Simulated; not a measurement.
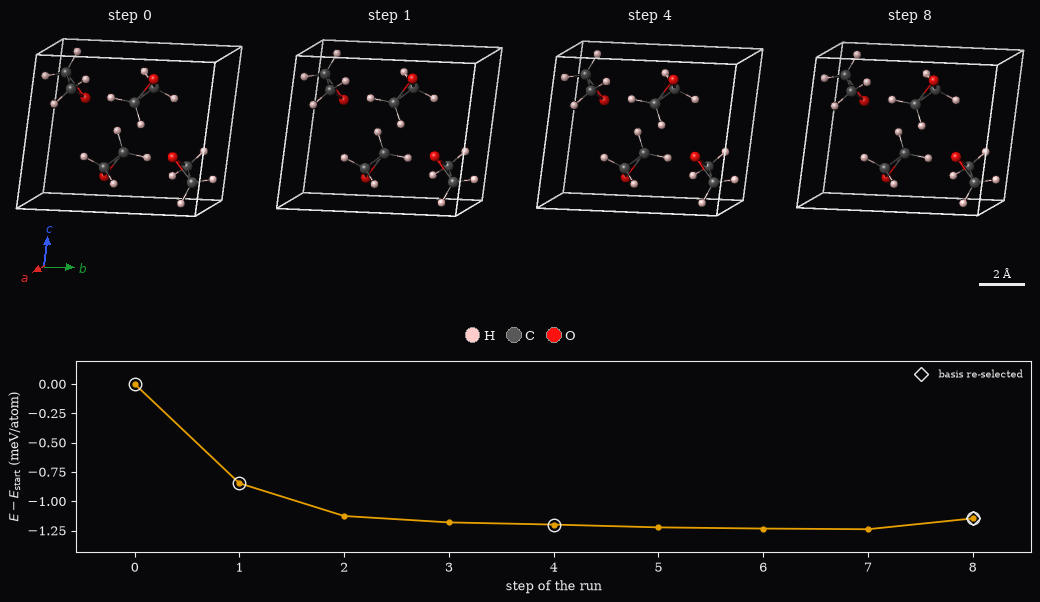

Frames of a relaxation of solid H$_{4}$C$_{2}$O (set up in P2_1/c), marked on the history of the run. The picture is a ball-and-stick view of the cell of the calculation, seen slightly off an axis.

Case: relaxed again at another level of theory.

The calculation used an electronic-structure code, DFT r2SCAN, scalar-relativistic, plane waves, PAW. Settings: plane-wave cutoff 500 eV; k-point mesh 6 × 4 × 4; occupations gaussian; smearing width 0.02 eV; no spin polarisation; cell and atoms relaxed; force threshold 0.02 eV/Å; at most 50 steps.

What happens along the run?

Answer. After 7 accepted moves (8 points after the start) the energy has fallen by 1.1 meV per atom. The largest force component goes from 0.23 to 0.0061 eV/Å. Pressure: −1.67 GPa at the start and 0.00 GPa at the end. The SCF was repeated once at an unchanged geometry on a basis and grid sized afresh for the cell, which shifted the energy by 0.1 meV per atom at most. The largest moves relative to the cell, 0.078 Å, are those of O atoms. By element the largest moves are O 0.078 Å, H 0.067 Å, C 0.024 Å. Cell: a 4.667 → 4.593 Å (−1.6 %), b 8.367 → 8.473 Å (+1.3 %), c 7.381 → 7.206 Å (−2.4 %), β 118.3° → 117.8°. Volume −2.2 %. Some distances before and after: C–O 1.444 → 1.436 Å, C–H 1.092 → 1.085 Å, C–C 1.465 → 1.459 Å. The space group stays P2_1/c (No. 14). Cost: 3.7 min on 4 threads of Arm Neoverse V1, on a shared host, peak memory 1.6 GiB. Energy changes below include the shifts from bases selected anew. From step 0 to 1: O atoms move most (0.09 Å), volume −1.2 %, energy −0.8 meV per atom. From step 1 to 4: H atoms move most (0.04 Å), volume −0.7 %, energy −0.4 meV per atom. From step 4 to 8: H atoms move most (0.03 Å), volume −0.3 %, energy +0.1 meV per atom.
